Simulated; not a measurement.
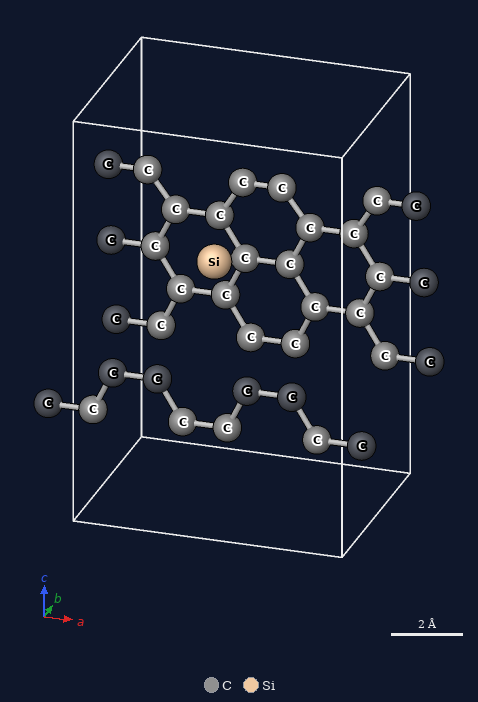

The starting structure (ball-and-stick view of the cell of the calculation, with the vacuum cut short, seen slightly off an axis; neighbours outside the cell are drawn fainter). An atom can appear more than once, as a periodic image.

# Geometry relaxation of SiC20 (part 1 of 2)

The run: geometry relaxation of SiC20 (slab, 21 atoms in the cell). Method and program: DFT LDA, scalar-relativistic, plane waves, PAW, PAW set soft_1, no spin polarisation.

The structure derives from a Materials Project entry. The input holds or restrains some coordinates.

**Input file**
```yaml
crystal:
  lattice:
    - [8.4678362259, 0.0, 0.0]
    - [-2.1169590565, 8.6125407578, 0.0]
    - [0.0, 0.0, 20.238852219]
  atoms:
    - { symbol: C, position: [0.0782985465, 0.9798608525, 0.1976396664] }
    - { symbol: C, position: [0.5782985464, 0.9798608525, 0.1976396664] }
    - { symbol: C, position: [0.4116318798, 0.9798608525, 0.1976396664] }
    - { symbol: C, position: [0.9116318798, 0.9798608525, 0.1976396664] }
    - { symbol: C, position: [0.3232637596, 0.9597217051, 0.2574185988] }
    - { symbol: C, position: [0.8232637596, 0.9597217051, 0.2574185988] }
    - { symbol: C, position: [0.156597093, 0.9597217051, 0.2574185988] }
    - { symbol: C, position: [0.656597093, 0.9597217051, 0.2574185988] }
    - { symbol: C, position: [0.0672158667, 0.9395274142, 0.3171015104] }
    - { symbol: C, position: [0.5672158667, 0.9395274142, 0.3171015104] }
    - { symbol: C, position: [0.40254815, 0.9395274607, 0.3171013842] }
    - { symbol: C, position: [0.90254815, 0.9395274607, 0.3171013842] }
    - { symbol: C, position: [0.3115631202, 0.9192172007, 0.3770359519] }
    - { symbol: C, position: [0.8115631202, 0.9192172007, 0.3770359519] }
    - { symbol: C, position: [0.1480469498, 0.919217117, 0.3770361882] }
    - { symbol: C, position: [0.6480469498, 0.919217117, 0.3770361882] }
    - { symbol: C, position: [0.0480834488, 0.90065881, 0.4317859592] }
    - { symbol: C, position: [0.5480834488, 0.90065881, 0.4317859592] }
    - { symbol: C, position: [0.4022483205, 0.9006591698, 0.431785678] }
    - { symbol: C, position: [0.9022483205, 0.9006591698, 0.431785678] }
    - { symbol: Si, position: [0.4230834488, 1.40065881, 0.3790417662] }
basis:
  ecutwfc: 420
kpoints:
  mp_grid: { grid: [4, 3, 1] }
hamiltonian:
  xc: lda
  pseudopotentials: { kind: paw, paw: { folder: soft_1 } }
scf:
  occupations: { method: gaussian, width: 0.1 }
output:
  forces: true
  eigenvalues: true
relax:
  adjacent_minimum: "off"
  f_tol: 0.025
  max_steps: 16
  constraints:
    - { sites: [0, 1, 2, 3, 4, 5, 6, 7, 8, 9, 10, 11, 12, 13, 14, 15, 16, 17, 18, 19] }
    - { sites: [20], fix: xy }
efield:
  axis: 3
  dipole_correction: true
  ramp_width: 0.04
```

Machine: 4 threads of Arm Neoverse N1, 98 GiB of memory available, shared host.

Command:
```bash
dft run input.yaml --threads 4 --pin off --max-ram 12288MiB --backend cpu --events-out ev --progress --plain --runs-dir out
```

**Output**
```
Warning: [file] the record states the generating functional pbe (its physics header spells it `PBE`), which answers neither for hamiltonian.xc's functional nor for the lda family's — results may be inconsistent (PPs are generated against a specific XC)
Warning: [file] the record states the generating functional pbe (its physics header spells it `PBE`), which answers neither for hamiltonian.xc's functional nor for the lda family's — results may be inconsistent (PPs are generated against a specific XC)
Engine: dft, aarch64-unknown-linux-gnu
Pseudopotentials: kind: paw
Pseudopotential: C, paw, valence charge 4, recommended cutoff 420 eV (normal), [file]
Pseudopotential: Si, paw, valence charge 4, recommended cutoff 420 eV (normal), [file]
Functional definition: SPW92
  exchange = slater_x
  correlation = pw_c
Crystal: 21 atoms, lattice volume = 1476.011 Å³
Basis set: ecut = 420 eV, 28845 PW (Γ)
Bands: 63, of which v1, the nominal top of the filled ones, is band 42 counted from 1 (41 counted from 0)
Symmetry: 1 space group operations
Space group: P1 (ITA 1), of the structure as read, at distance tolerance 1.1e-4 Å
k-points: 7 of 12 (time reversal used)
Non-local potential: C, projectors of the file, l = 0: 2, l = 1: 2, l = 2: 1
Non-local potential: Si, projectors of the file, l = 0: 2, l = 1: 2, l = 2: 1
PAW form: soft (Blöchl's): semilocal exchange-correlation on the pseudo side does not see the compensation charge
PAW frozen core: C, regenerated for the run's functional, and the local potential with it (the file was generated under x = pbe(κ = 0.804, μ = 0.2195149727645171), c = pbe(β = 0.06672455060314922))
PAW frozen core: Si, regenerated for the run's functional, and the local potential with it (the file was generated under x = pbe(κ = 0.804, μ = 0.2195149727645171), c = pbe(β = 0.06672455060314922))
PAW one-centre angular grid: C, 110 points (default); XC on 64 Gauss nodes
PAW one-centre angular grid: Si, 110 points (default); XC on 64 Gauss nodes
Initial wavefunctions: pseudopotential atomic-orbital guess
Functional: x = slater, c = lda
SCF iter   1: F=—  HF=-5463.588187 eV  |F-HF|=—  |Δ(HF+E_count)|=         —  Δρ=4.99e-2  dr2=5.82e1  ethr=3.10e-3  p=0.000 e·Å  D=1.39e-7 V/Å  ΔV_dip=-0.00 eV  dr2_dipole=1.33e0  V_vac-E_F(+/−)=7.88/7.88 eV  ⟨swp⟩=11.4  Hψ=2670  notcnv=0  defer=34
efield: sawtooth ramp at fractional position 0.7947 (placed from the atoms, in the widest stretch of the axis that holds none; the zero of the levels goes with the place), width 0.0400; the density the first Hamiltonian is built on has a dipole p = 0.000 e·Å; the dipole correction subtracts the counter field D = 1.39e-7 V/Å, which shifts the + side's vacuum level by -0.00 eV against the − side's; the planar-averaged density in the ramp window peaks in size at 2.8e-7 e/Å³
preconditioner: auto → LDOS  [insulator: Δε(μ)=0.224 eV  Ē_g=11.475 eV  σ=0.100 eV  W_gap=0.88  n_scr=118 (ndim 8)  ℏωp=7.8 eV  f_vac=0.726  D(μ)=2.24/eV (n_scr^D=2)  ε∞_Penn≈1.5  β→1.0]
SCF iter   2: F=—  HF=-5535.327592 eV  |F-HF|=—  |Δ(HF+E_count)|=    7.17e1  Δρ=1.03e-1  dr2=1.13e3  ethr=3.10e-3  p=2.212 e·Å  D=2.71e-1 V/Å  ΔV_dip=-5.49 eV  dr2_dipole=6.19e1  V_vac-E_F(+/−)=2.07/7.56 eV  ⟨swp⟩=17.9  Hψ=4906  notcnv=0  defer=96  recentre
SCF iter   3: F=—  HF=-5451.678811 eV  |F-HF|=—  |Δ(HF+E_count)|=    8.36e1  Δρ=3.13e-2  dr2=3.38e1  ethr=3.10e-3  p=-0.048 e·Å  D=-5.91e-3 V/Å  ΔV_dip=0.12 eV  dr2_dipole=1.72e0  V_vac-E_F(+/−)=6.96/6.84 eV  ⟨swp⟩=13.0  Hψ=3358  notcnv=0  defer=76
SCF iter   4: F=—  HF=-5442.448866 eV  |F-HF|=—  |Δ(HF+E_count)|=    9.23e0  Δρ=1.10e-2  dr2=1.21e1  ethr=3.10e-3  p=0.213 e·Å  D=2.61e-2 V/Å  ΔV_dip=-0.53 eV  dr2_dipole=6.82e-1  V_vac-E_F(+/−)=5.11/5.64 eV  ⟨swp⟩=3.7  Hψ=1003  notcnv=0  defer=86
SCF iter   5: F=—  HF=-5442.005739 eV  |F-HF|=—  |Δ(HF+E_count)|=   4.43e-1  Δρ=8.15e-3  dr2=4.27e0  ethr=3.10e-3  p=0.424 e·Å  D=5.19e-2 V/Å  ΔV_dip=-1.05 eV  dr2_dipole=3.03e-1  V_vac-E_F(+/−)=5.61/6.66 eV  ⟨swp⟩=3.1  Hψ=659  notcnv=0  defer=74
SCF iter   6: F=—  HF=-5441.800024 eV  |F-HF|=—  |Δ(HF+E_count)|=   2.06e-1  Δρ=6.75e-3  dr2=3.16e0  ethr=3.10e-3  p=0.371 e·Å  D=4.55e-2 V/Å  ΔV_dip=-0.92 eV  dr2_dipole=2.14e-1  V_vac-E_F(+/−)=5.51/6.43 eV  ⟨swp⟩=1.0  Hψ=511  notcnv=0  defer=74
SCF iter   7: F=—  HF=-5441.651962 eV  |F-HF|=—  |Δ(HF+E_count)|=   1.48e-1  Δρ=4.14e-3  dr2=3.94e-1  ethr=3.10e-3  p=0.300 e·Å  D=3.68e-2 V/Å  ΔV_dip=-0.74 eV  dr2_dipole=9.72e-3  V_vac-E_F(+/−)=5.31/6.06 eV  ⟨swp⟩=1.0  Hψ=361  notcnv=0  defer=74
SCF iter   8: F=—  HF=-5441.633112 eV  |F-HF|=—  |Δ(HF+E_count)|=   1.89e-2  Δρ=2.91e-3  dr2=7.75e-1  ethr=4.69e-4  p=0.299 e·Å  D=3.66e-2 V/Å  ΔV_dip=-0.74 eV  dr2_dipole=1.49e-1  V_vac-E_F(+/−)=5.25/5.99 eV  ⟨swp⟩=2.0  Hψ=591  notcnv=0  defer=80  recentre
SCF iter   9: F=—  HF=-5441.614174 eV  |F-HF|=—  |Δ(HF+E_count)|=   1.89e-2  Δρ=1.24e-3  dr2=9.14e-2  ethr=4.69e-4  p=0.338 e·Å  D=4.15e-2 V/Å  ΔV_dip=-0.84 eV  dr2_dipole=2.30e-2  V_vac-E_F(+/−)=5.20/6.04 eV  ⟨swp⟩=1.0  Hψ=361  notcnv=0  defer=80
SCF iter  10: F=—  HF=-5441.613215 eV  |F-HF|=—  |Δ(HF+E_count)|=   9.59e-4  Δρ=1.67e-3  dr2=6.83e-2  ethr=1.09e-4  p=0.383 e·Å  D=4.70e-2 V/Å  ΔV_dip=-0.95 eV  dr2_dipole=1.30e-4  V_vac-E_F(+/−)=5.15/6.11 eV  ⟨swp⟩=2.0  Hψ=427  notcnv=0  defer=80
SCF iter  11: F=—  HF=-5441.607842 eV  |F-HF|=—  |Δ(HF+E_count)|=   5.37e-3  Δρ=3.98e-4  dr2=9.90e-3  ethr=8.13e-5  p=0.394 e·Å  D=4.83e-2 V/Å  ΔV_dip=-0.98 eV  dr2_dipole=2.42e-3  V_vac-E_F(+/−)=5.12/6.10 eV  ⟨swp⟩=1.1  Hψ=362  notcnv=0  defer=80
SCF iter  12: F=—  HF=-5441.607548 eV  |F-HF|=—  |Δ(HF+E_count)|=   2.95e-4  Δρ=4.73e-4  dr2=1.65e-2  ethr=1.18e-5  p=0.409 e·Å  D=5.01e-2 V/Å  ΔV_dip=-1.01 eV  dr2_dipole=2.47e-3  V_vac-E_F(+/−)=5.09/6.10 eV  ⟨swp⟩=2.0  Hψ=504  notcnv=0  defer=80
SCF iter  13: F=—  HF=-5441.607260 eV  |F-HF|=—  |Δ(HF+E_count)|=   2.88e-4  Δρ=2.48e-4  dr2=1.61e-3  ethr=1.18e-5  p=0.419 e·Å  D=5.13e-2 V/Å  ΔV_dip=-1.04 eV  dr2_dipole=1.52e-4  V_vac-E_F(+/−)=5.08/6.12 eV  ⟨swp⟩=1.1  Hψ=362  notcnv=0  defer=80
SCF iter  14: F=—  HF=-5441.607140 eV  |F-HF|=—  |Δ(HF+E_count)|=   1.20e-4  Δρ=8.69e-5  dr2=5.56e-4  ethr=1.92e-6  p=0.423 e·Å  D=5.19e-2 V/Å  ΔV_dip=-1.05 eV  dr2_dipole=2.47e-5  V_vac-E_F(+/−)=5.07/6.12 eV  ⟨swp⟩=1.7  Hψ=523  notcnv=0  defer=80
SCF iter  15: F=—  HF=-5441.607143 eV  |F-HF|=—  |Δ(HF+E_count)|=   3.41e-6  Δρ=3.71e-5  dr2=9.16e-5  ethr=6.61e-7  p=0.425 e·Å  D=5.21e-2 V/Å  ΔV_dip=-1.05 eV  dr2_dipole=5.00e-6  V_vac-E_F(+/−)=5.07/6.12 eV  ⟨swp⟩=1.1  Hψ=362  notcnv=0  defer=80
SCF iter  16: F=-5441.607150 eV  HF=-5441.607150 eV  |F-HF|=5.48e-7  |Δ(HF+E_count)|=   7.25e-6  Δρ=1.47e-5  dr2=6.31e-6  ethr=1.86e-8  p=0.426 e·Å  D=5.22e-2 V/Å  ΔV_dip=-1.06 eV  dr2_dipole=2.39e-7  V_vac-E_F(+/−)=5.06/6.12 eV  ⟨swp⟩=30.3  Hψ=3925  notcnv=0
SCF 1 converged in 16 iterations: F = -5441.607150 eV  dr2 = 6.31e-6
  greatest PAW one-centre occupation: 0.763 electrons in one spin orbital (limit 2), on the Si atom at site 20 (counted from 0), in its partial waves of l = 0
relax step   1: F+E_penalty+E_count = -5441.60714976 eV  Δ(F+E_penalty+E_count) = +0.000e0 eV  max|allowed force component| = 2.024e-2 eV/Å  Δτ_max = 0.0000 Å  (16 SCF iters, dr2 threshold 1.56e-5 eV, accepted)
Initial density: handed on by an earlier stage of this run
Initial wavefunctions: those handed on with the density
iter 1 solved again at ethr=7.50e-9 eV; its pass at ethr=3.10e-3 eV (dr2=6.30e-6 eV) is discarded
SCF iter   1: F=—  HF=-5441.607150 eV  |F-HF|=—  |Δ(HF+E_count)|=         —  Δρ=1.47e-5  dr2=6.31e-6  ethr=7.50e-9  p=0.426 e·Å  D=5.22e-2 V/Å  ΔV_dip=-1.06 eV  dr2_dipole=2.40e-7  V_vac-E_F(+/−)=5.06/6.12 eV  ⟨swp⟩=1.0  Hψ=1078  notcnv=0
efield: sawtooth ramp at fractional position 0.7947 (handed on by an earlier solve), width 0.0400; the density the first Hamiltonian is built on has a dipole p = 0.426 e·Å; the dipole correction subtracts the counter field D = 5.22e-2 V/Å, which shifts the + side's vacuum level by -1.06 eV against the − side's; the planar-averaged density in the ramp window peaks in size at 4.9e-7 e/Å³
preconditioner: auto → LDOS  [insulator: Δε(μ)=0.227 eV  Ē_g=10.987 eV  σ=0.100 eV  W_gap=0.56  n_scr=118 (ndim 8)  ℏωp=8.7 eV  f_vac=0.747  D(μ)=32.40/eV (n_scr^D=202)  ε∞_Penn≈1.6  β→1.0]
SCF iter   2: F=—  HF=-5441.607154 eV  |F-HF|=—  |Δ(HF+E_count)|=   3.68e-6  Δρ=3.15e-5  dr2=1.96e-5  ethr=7.50e-9  p=0.426 e·Å  D=5.22e-2 V/Å  ΔV_dip=-1.06 eV  dr2_dipole=1.16e-8  V_vac-E_F(+/−)=5.06/6.12 eV  ⟨swp⟩=2.0  Hψ=607  notcnv=0  recentre
SCF iter   3: F=—  HF=-5441.607152 eV  |F-HF|=—  |Δ(HF+E_count)|=   1.53e-6  Δρ=7.98e-6  dr2=1.76e-6  ethr=7.50e-9  p=0.426 e·Å  D=5.22e-2 V/Å  ΔV_dip=-1.06 eV  dr2_dipole=2.31e-8  V_vac-E_F(+/−)=5.06/6.12 eV  ⟨swp⟩=2.0  Hψ=499  notcnv=0
SCF iter   4: F=—  HF=-5441.607153 eV  |F-HF|=—  |Δ(HF+E_count)|=   5.65e-7  Δρ=3.53e-6  dr2=3.88e-7  ethr=2.10e-9  p=0.426 e·Å  D=5.22e-2 V/Å  ΔV_dip=-1.06 eV  dr2_dipole=9.99e-11  V_vac-E_F(+/−)=5.06/6.12 eV  ⟨swp⟩=2.1  Hψ=423  notcnv=0
SCF iter   5: F=-5441.607153 eV  HF=-5441.607153 eV  |F-HF|=1.54e-8  |Δ(HF+E_count)|=   6.51e-8  Δρ=1.40e-6  dr2=5.55e-8  ethr=1.19e-10  p=0.426 e·Å  D=5.22e-2 V/Å  ΔV_dip=-1.06 eV  dr2_dipole=3.71e-9  V_vac-E_F(+/−)=5.06/6.12 eV  ⟨swp⟩=9.3  Hψ=2045  notcnv=0
SCF 2 converged in 5 iterations: F = -5441.607153 eV  dr2 = 5.55e-8
relax step   2: F+E_penalty+E_count = -5441.60715310 eV  Δ(F+E_penalty+E_count) = -3.338e-6 eV  max|allowed force component| = 2.022e-2 eV/Å  Δτ_max = 0.0000 Å  (5 SCF iters, accepted)
```

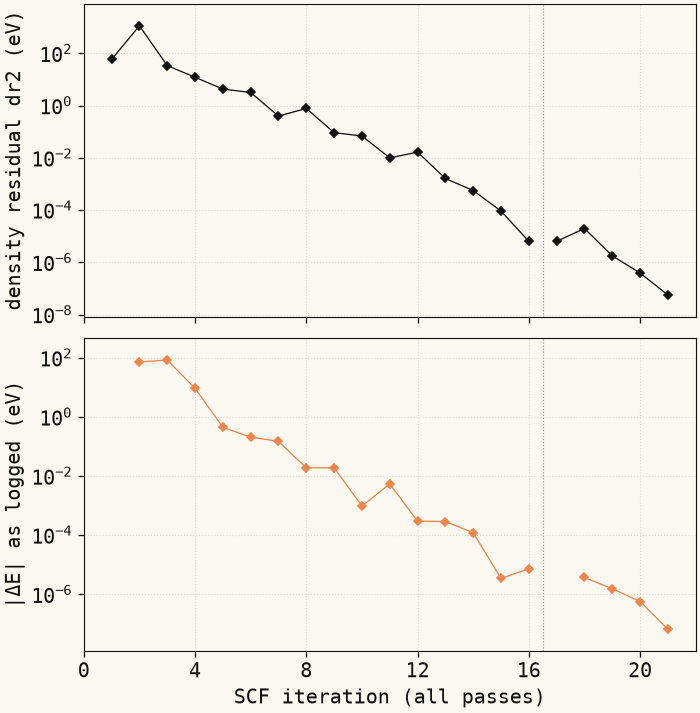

Convergence of the self-consistent field: density residual dr2 and size of the energy change against the SCF iteration. The dotted lines part the SCF passes of the relaxation: geometry steps, rejected trials and re-solves on a re-selected basis. The passes take 16 and 5 iterations.

```
SCF converged after 5 iterations
Free energy (F): -5441.607153 eV
Harris-Foulkes:  -5441.607153 eV  (|F-HF|=1.54e-8)
Internal energy: -5441.445138 eV  (E = F + TS)
E sigma→0 (E₀):  -5441.526145 eV
Entropy (-TS):   -0.162016 eV (-7.715 meV/atom)
Fermi energy:    -3.869308 eV
Dipole field:    D = 0.052255 V/Å  (p = 0.426243 e·Å, saw-weighted, corrected)
Work function:   Φ+ = 5.0631 eV   Φ− = 6.1207 eV
Levels:          The Fermi level and band energies are counted from a zero that moves with the ramp; work functions are not
--- Per-component energies (eV) ---
  E_band       = -992.054148
  E_kinetic    = 1779.000534
  E_local      = -24364.325307  (includes V_loc(G=0)·N_el)
  E_nonlocal   = 519.917592
  E_hartree    = 11207.972885
  E_xc         = -963.780407
  E_vxc        = -1168.749378  (∫ρ·V_xc dr)
  E_paw        = -2335.510343  (= ΣΔE_a)
  E_vpaw       = -173.463943  (= ΣTr[D̂ρ^β])
  E_aug_tail   = 0.000322  (compensation charges beyond the density's cutoff)
  E_efield     = 0.011137  (sawtooth field / dipole correction)
  E_vefield    = -0.375374  (∫n·V_field dr)
  E_ewald      = 8713.927470
  E_core_change = 1.340980  (= ΣΔE_core)
  E_smearing   = -0.162016  (= −TS)
  E_closure    = 0.000000  (closes the sum)
  Σ components = -5441.607153   (vs F -5441.607153, Δ=0.00e0)
```

Run time: the LDA relaxation behind this (21 atoms in its input) took 95 s on 4 threads of Arm Neoverse N1. The machine was shared, and the program was a development build.
